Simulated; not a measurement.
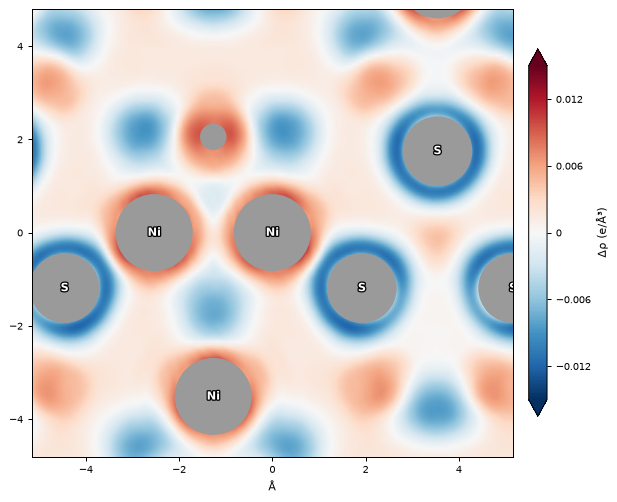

NiS: difference of two self-consistent densities at the same geometry, ρ(LDA) − ρ(PBE), on the (101̄) plane of the conventional cell. Grey discs cover the cores, where the PAW densities can't be compared. Cores are masked to 0.8 Å (Ni) and 0.7 Å (S).

Space group R3m; spin-polarised.

Both runs: unnamed code, scalar-relativistic, plane waves and PAW, same cutoff, k-points and PAW files (made with PBE).

```
Ni S
1.0
     9.61900    0.00000    0.00000
    -4.80950    8.33030    0.00000
     0.00000    0.00000    3.14990
Ni S
9 9
Direct
  0.24552 0.75448 0.75467
  0.57886 0.42114 0.42133
  0.91219 0.08781 0.08800
  0.91219 0.82438 0.08800
  0.24552 0.49105 0.75467
  0.57886 0.15771 0.42133
  0.50895 0.75448 0.75467
  0.84229 0.42114 0.42133
  0.17562 0.08781 0.08800
  0.11240 0.88760 0.61640
  0.44573 0.55427 0.28307
  0.77907 0.22093 0.94973
  0.44573 0.89147 0.28307
  0.77907 0.55813 0.94973
  0.11240 0.22480 0.61640
  0.77520 0.88760 0.61640
  0.10853 0.55427 0.28307
  0.44187 0.22093 0.94973
```

How does the change of level move the electrons?

Answer. Against PBE, and outside the masked cores, the largest gain lies at the edge of the masked core of Ni, and the largest loss, 0.012 e/Å³, lies 0.9 Å from a sulfur nucleus.
Bader charges are Ni +0.52 and S −0.52 e with PBE and Ni +0.44 and S −0.44 e with LDA.
At this volume the pressure is −1 GPa with PBE and −12 GPa with LDA.

Run times: 120 s (LDA) and 2.5 min (base cell), on 2 threads of Arm Neoverse N1 (shared host).
